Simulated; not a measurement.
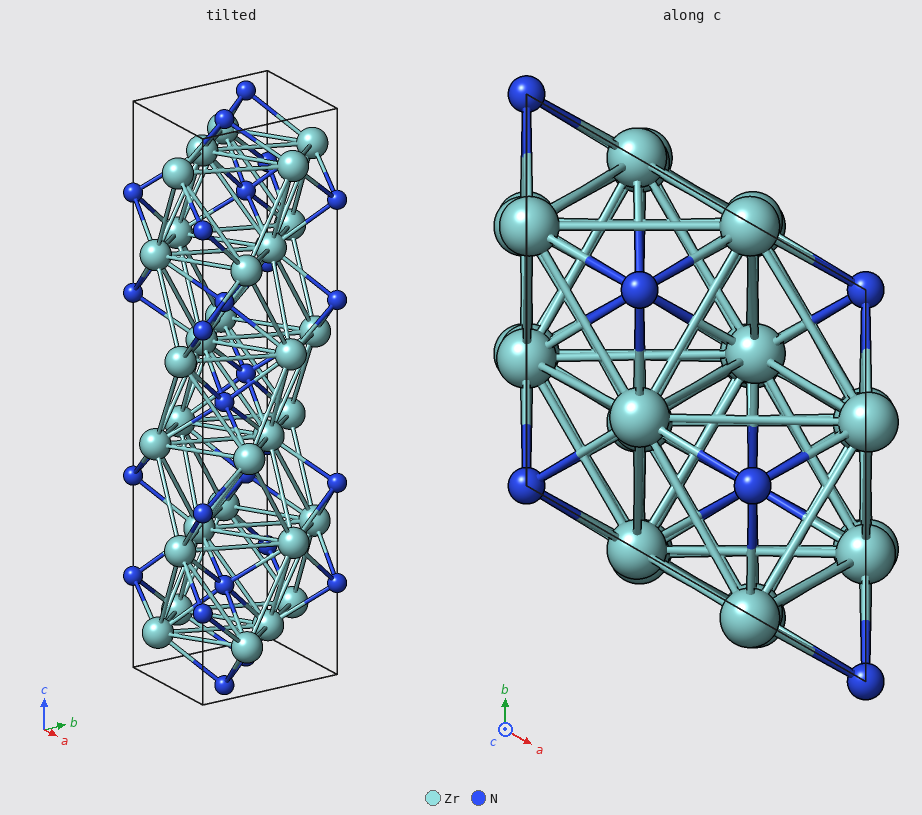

This ball-and-stick model is shown slightly off an axis and along the c axis. The parallelepiped is the conventional unit cell. Cell: a = 5.65 Å, b = 5.65 Å, c = 15.71 Å, α = 90.00°, β = 90.00°, γ = 120.00°.

Its origin is a structure listed in the Materials Project. Earlier steps of the study, as a rule a relaxation of our own, may have changed the cell and positions, so they can lie some per cent off the listed ones. A calculation with the program used it as input.

Describe the arrangement of the atoms.

The formula is Zr$_{3}$N$_{2}$. The atoms follow space group R-3c (No. 167); the Bravais lattice is rhombohedral (trigonal R). Content of the cell: 18 Zr, 12 N (Z = 6). Neighbours within bonding distance: Zr 16 and N 6.

Calculation details: unnamed code, DFT r2SCAN, scalar-relativistic, plane waves, PAW; E_cut = 500 eV, k-points about 0.11 Å⁻¹ apart, Gaussian smearing of 0.1 eV, no spin polarisation.

Does it come out as a metal, or with a gap?

No gap: in this calculation bands cross the Fermi level.

What net charge does each kind of atom have (Bader)?

Zr +1.29 e; N -1.93 e.

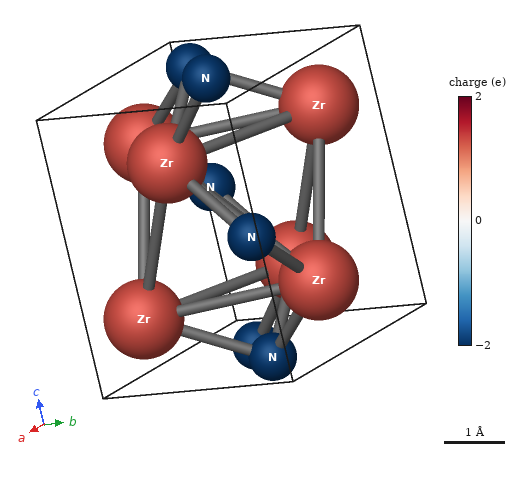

The atoms coloured by those charges. The run's cell of 10 atoms is drawn in a reduced setting, so axes and origin can differ from the first picture.

Do the forces and the stress vanish for this geometry?

Yes. All forces vanish to within 0.01 eV/Å. The pressure is 0.0 GPa, close to zero.

Time and hardware: the r2SCAN single point behind this (10 atoms in its input) needed 3.9 min (wall time) on 2 threads of virtual AMD Turin (Zen 5), with a peak memory of 4.1 GiB. Launch command: `dft run input.yaml --threads 2 --pin off --max-ram 5120MiB --backend cpu --events-out ev --progress --plain --runs-dir out`. The host was shared, and the program was a development build.
